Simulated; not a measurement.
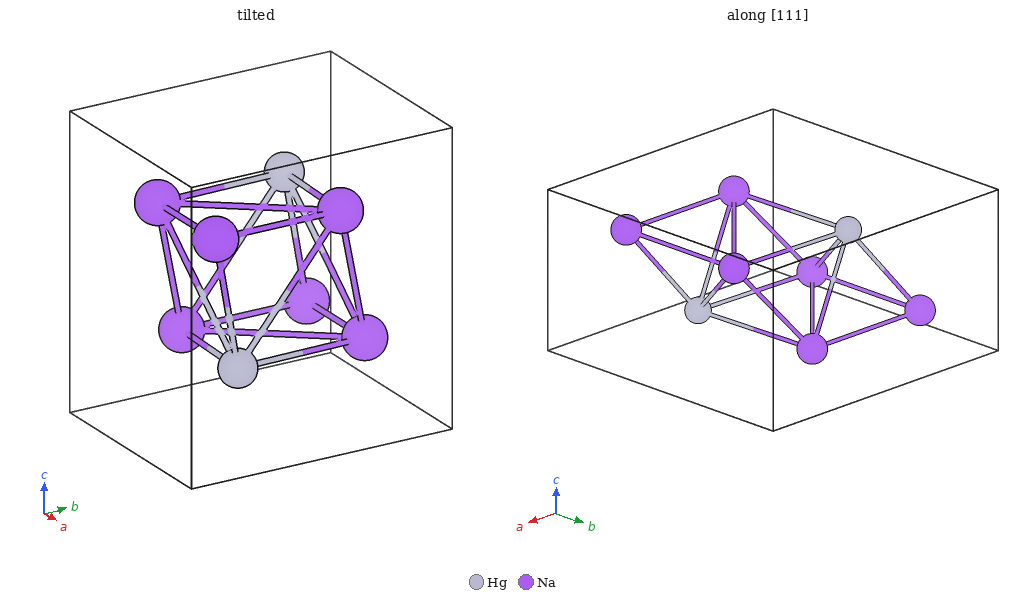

Crystal structure, ball-and-stick style, seen slightly off an axis and along [111]. The conventional unit cell is drawn as a box. Cell: a = 7.001 Å, b = 7.001 Å, c = 5.519 Å, α = 90.00°, β = 90.00°, γ = 120.00°.

Give a description of the structure.

- The solid is Na3Hg.
- The structure has P6_3/mmc (No. 194) symmetry and a primitive hexagonal lattice.
- The cell comprises 2 formula units: 6 Na, 2 Hg.
- Hg is coordinated by twelve Na in an anticuboctahedral arrangement at about 3.4 to 3.5 Å. The neighbours of Na are eight Na and four Hg in a distorted anticuboctahedral arrangement (about 3.3 to 3.7 Å to Na, 3.4 to 3.5 Å to Hg).
- The bonds build a three-dimensional framework.

It goes back to a structure listed in the Materials Project. Cell shown after relaxation with DFT PBE, scalar-relativistic, plane waves, PAW.

Timing: the PBE cell relaxation behind this (8 atoms in its input) needed 30 s on 4 threads of Arm Neoverse V1, with a peak memory of 0.8 GiB. The host was shared with other jobs. The program was a development build.
